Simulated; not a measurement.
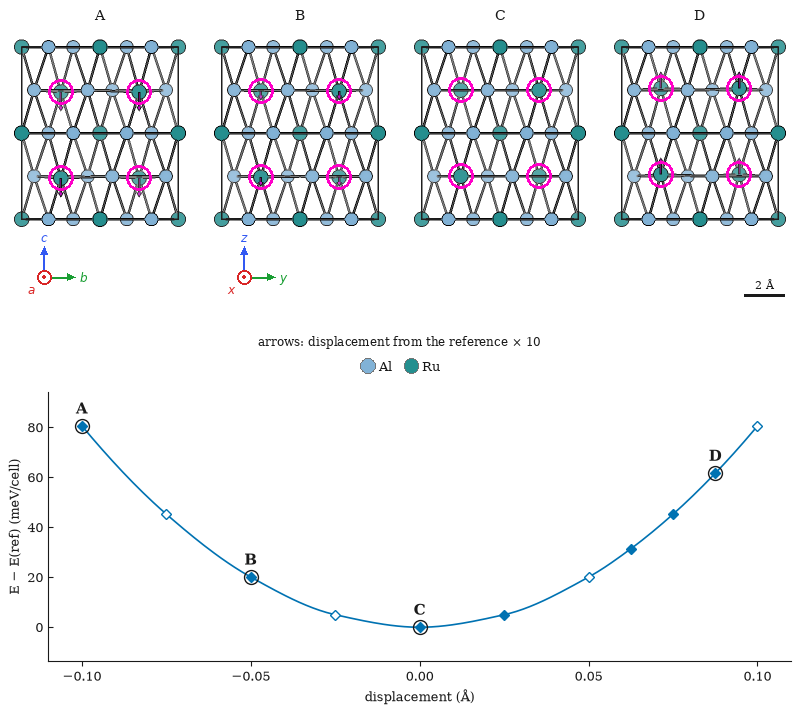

Energy scan for a crystal of Al2Ru (Fddd), in which a Ru atom (one in each cell of 6 atoms) is moved along Cartesian [0 0 1], all else fixed. The lettered frames are marked on the plot. Hollow markers are points alike by symmetry, not computed again. The picture is a ball-and-stick view of the conventional cell (4 times the calculation's cell), seen along the a axis. The ringed atoms are those of the scanned coordinate. Purple arrows: displacements from the reference. Lengths and directions refer to the drawn axes.

The calculation used an electronic-structure code, DFT PBEsol, scalar-relativistic, plane waves, PAW. Settings: plane-wave cutoff 420 eV; k-point mesh 10 × 10 × 10; occupations gaussian; smearing width 0.03 eV; no spin polarisation. Energies (free energies at the smearing named) are counted from the relaxed crystal.

What does the scan show?

Of the computed points the lowest is at the displacement 0.00 Å, 0.0 meV/cell. At the ends of the scan the energy is 80.6 meV/cell (−0.10 Å) and 80.6 meV/cell (0.10 Å). The curvature at zero is about 16 eV/Å². The well is symmetric. At the highest point the shortest interatomic distance is 2.48 Å, against 2.57 Å in the reference. The distortion takes the space group from Fddd to C2.

The computed points:

| displacement (Å) | E − E(ref) (meV/cell) |
| --- | --- |
| −0.1000 | 80.6 |
| −0.0750 | 45.3 |
| −0.0500 | 20.1 |
| −0.0250 | 5.0 |
| 0.0000 | 0.0 |
| 0.0250 | 5.0 |
| 0.0500 | 20.1 |
| 0.0625 | 31.4 |
| 0.0750 | 45.3 |
| 0.0875 | 61.6 |
| 0.1000 | 80.6 |

Points that are alike by symmetry were computed once.

Timing: 7 of the runs behind this (PBEsol single point; inputs of 6 atoms) needed 17 to 50 s of wall time each (median 50 s), on one thread of Arm Neoverse V2. Launch command: `dft run input.yaml --threads 1 --pin off --max-ram 2560MiB --backend cpu --events-out ev --progress --plain --runs-dir out`. The hosts were shared with other jobs. The program was a development build.
